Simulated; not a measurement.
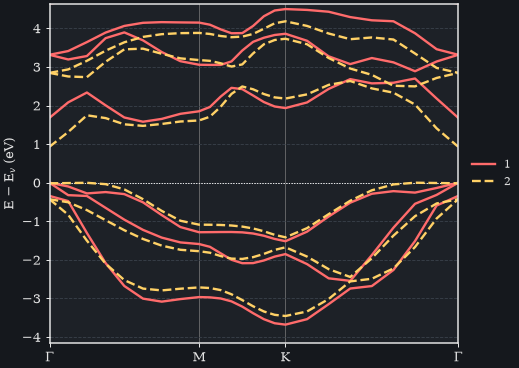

Band structures of SbAs (slab), 2 atoms in the cell, in two conditions, on a common k axis. Each is counted from its own valence-band top. Level of theory: DFT PBE+D3(BJ), scalar-relativistic, plane waves, PAW, no spin polarisation.

Which set of bands belongs to which condition: +2 % biaxial strain or +7 % biaxial strain?

Answer. 1: +2 % biaxial strain; 2: +7 % biaxial strain. With +2 % biaxial strain the gap along the path is 1.58 eV, indirect; with +7 % biaxial strain the gap along the path is 0.93 eV, nearly direct.

Spin-orbit coupling is left out, which matters for Sb.

Of two timed runs behind this (PBE+D3(BJ) relaxation; inputs of 2 atoms), the shorter needed 33 s of wall time and the longer 49 s, on one thread (processor not recorded). The program was a development build.
